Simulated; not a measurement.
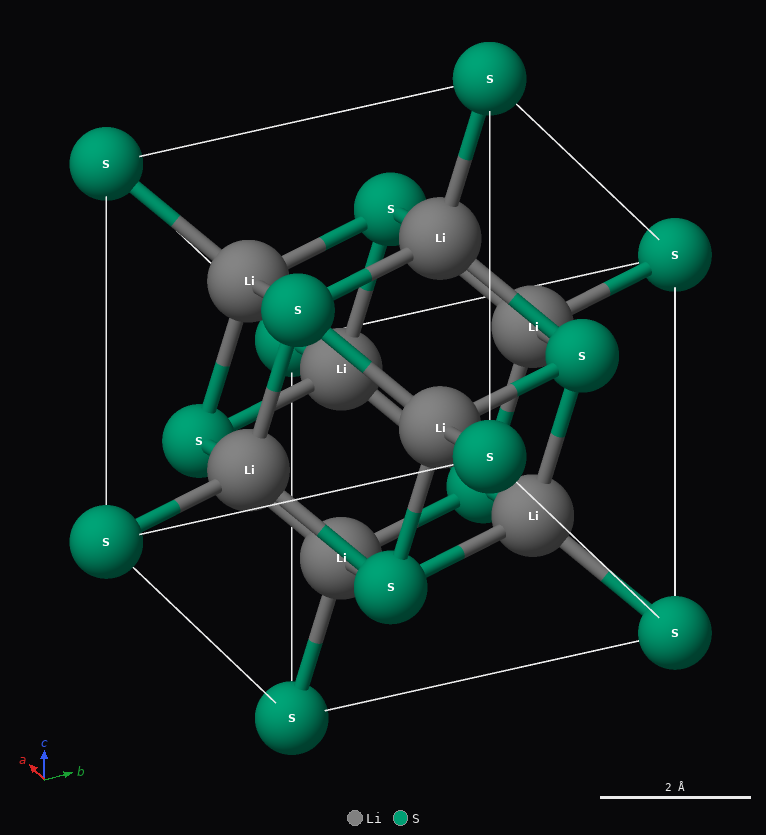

Drawn in the ball-and-stick manner and seen from a general direction. The conventional unit cell is drawn as a box.

Li₂S, space group Fm-3m (No. 225), a = 5.69 Å, b = 5.69 Å, c = 5.69 Å, α = 90.00°, β = 90.00°, γ = 90.00°.

Theory: DFT, r2SCAN, plane waves, PAW. Numerical settings: a 500 eV plane-wave basis, k-points about 0.24 Å⁻¹ apart, no spin polarisation.

Q: Classify it as metallic or gapped, with the value.

A: An insulator at this level, with a gap of 3.87 eV, indirect; the smallest direct gap is 4.96 eV.

Q: What pressure does the calculation give for this cell?

A: The computed pressure is 0.0 GPa, close to zero.

It goes back to a structure based on an entry of the Crystallography Open Database. Earlier steps of the study may have refined or changed the cell and positions. An electronic-structure calculation with the program was run on it.

Timing: the r2SCAN single point behind this (3 atoms in its input) took 1.1 s (wall time) on 4 threads of Arm Neoverse V1, with a peak memory of 0.42 GiB. The host was shared, so the time is rough. The program was a development build.
